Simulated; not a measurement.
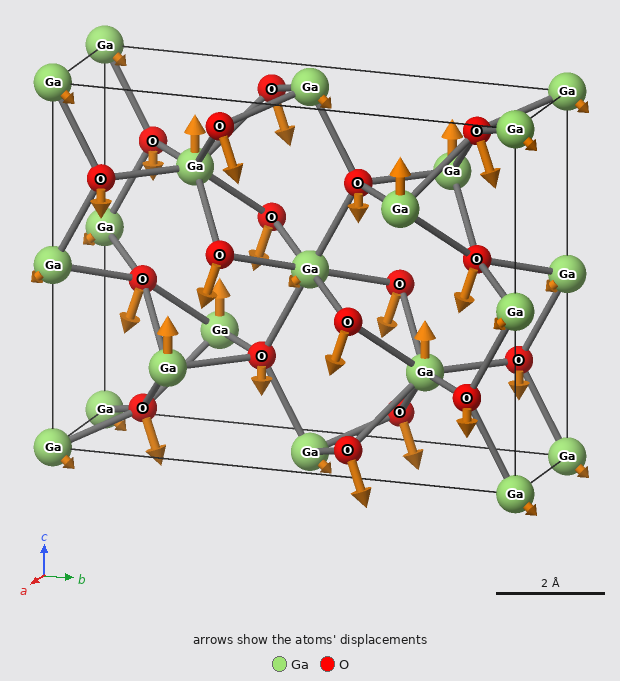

The lowest optical mode of crystalline Ga$_{2}$O$_{3}$, space group Cmcm (No. 63), at the zone centre. The orange arrows give the relative displacements of the atoms. A ball-and-stick model of the conventional cell (2 times the calculation's cell), seen slightly off an axis. Lengths and directions refer to the drawn axes.

Theory: DFT LDA, scalar-relativistic, plane waves, PAW.

The input:
```yaml
crystal:
  lattice:
    - [1.3813980986, -4.5912702224, 0.0]
    - [1.3813980986, 4.5912702224, 0.0]
    - [0.0, 0.0, 7.0518798325]
  atoms:
    - { symbol: Ga, position: [0.2486493971, 0.7513506029, 0.75] }
    - { symbol: Ga, position: [0.7513506029, 0.2486493971, 0.25] }
    - { symbol: Ga, position: [0.0, 0.0, 0.0] }
    - { symbol: Ga, position: [0.0, 0.0, 0.5] }
    - { symbol: O, position: [0.3613811282, 0.6386188718, 0.4259544244] }
    - { symbol: O, position: [0.6386188718, 0.3613811282, 0.5740455756] }
    - { symbol: O, position: [0.6386188718, 0.3613811282, 0.9259544244] }
    - { symbol: O, position: [0.3613811282, 0.6386188718, 0.0740455756] }
    - { symbol: O, position: [0.1045231187, 0.8954768813, 0.25] }
    - { symbol: O, position: [0.8954768813, 0.1045231187, 0.75] }
basis:
  ecutwfc: 420
kpoints:
  mp_grid: { grid: [10, 10, 4] }
hamiltonian:
  xc: lda
scf:
  occupations: { method: gaussian, width: 0.05 }
output:
  eigenvalues: true
phonons:
  method: fd
  supercell: [1, 1, 1]
  amplitude: 0.02
  eigenvectors: true
  dielectric: false
```

Run as
```bash
dft run input.yaml --threads 2 --pin off --max-ram 5120MiB --backend cpu --events-out ev --progress --plain --runs-dir out
```

Frequencies are those without the non-analytic (LO–TO) term.

Is the structure stable against all modes at this point?

No. This is the B₁u mode at 50i cm⁻¹, the lowest optical level, infrared-active by symmetry. The kinetic energy is shared as Ga 56 %, O 44 %. The frequency is imaginary, so the structure is unstable against this distortion. Freezing in the drawn pattern lowers the space group from Cmcm to Cmc2₁ (No. 36). In all, 2 levels are unstable: B₁u 50i cm⁻¹, A_u 45i cm⁻¹.

Timing: the LDA phonon run behind this took 4.6 min of wall time on 2 threads of AMD EPYC 7R43 (Zen 3), with a peak memory of 1.1 GiB. The host was shared with other jobs. The program was a development build.
